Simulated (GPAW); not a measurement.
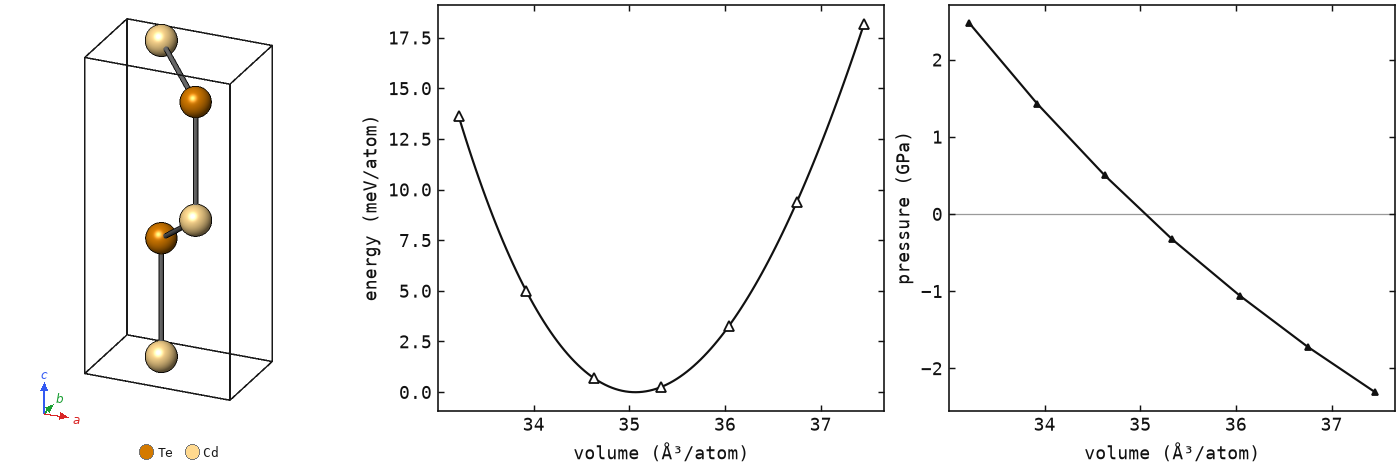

The picture above shows the energy and pressure against volume for CdTe, space group P6_3mc (No. 186). The conventional cell is drawn beside the plot.

Cell as given: a = 4.633 Å, b = 4.633 Å, c = 7.602 Å, α = 90.00°, β = 90.00°, γ = 120.00°; 4 atoms.

Computed with GPAW 26.7.0: PAW DFT in plane waves, on a grid or in atomic orbitals, no spin polarisation; energies at scaled volumes of the given cell, shape and fractions fixed, counted from the fit's minimum, third-order Birch-Murnaghan fit. Level: r2SCAN.

- k mesh: 6×6×3
- occupations: Fermi–Dirac
- smearing width: 0.05 eV
- potentials: GPAW PAW data sets (gpaw data 1.2.1)
- wave cutoff: 600 eV
- program settings: basis pw

**What equilibrium volume and bulk modulus follow from the curve?**

A third-order Birch–Murnaghan fit gives V0 = 35.06 Å³/atom, B0 = 40.5 GPa and B′ = 4.6.

**Read off the course of the pressure.**

It falls from 2.47 GPa at volume 33.21 Å³/atom to −2.31 GPa at 37.45 Å³/atom, and changes sign near 35.05 Å³/atom.

Note: the fit and the printed pressures may not fully agree, or the minimum may lie near the end of the range; the atomic fractions, and in a volume scan the shape, are frozen while scaling, which makes layered, chain and framework solids too stiff.

Cost: the r2SCAN equation of state behind this (4 atoms in its input) took 5.5 min on 4 MPI ranks of Arm Neoverse V2. The host was shared with other jobs.
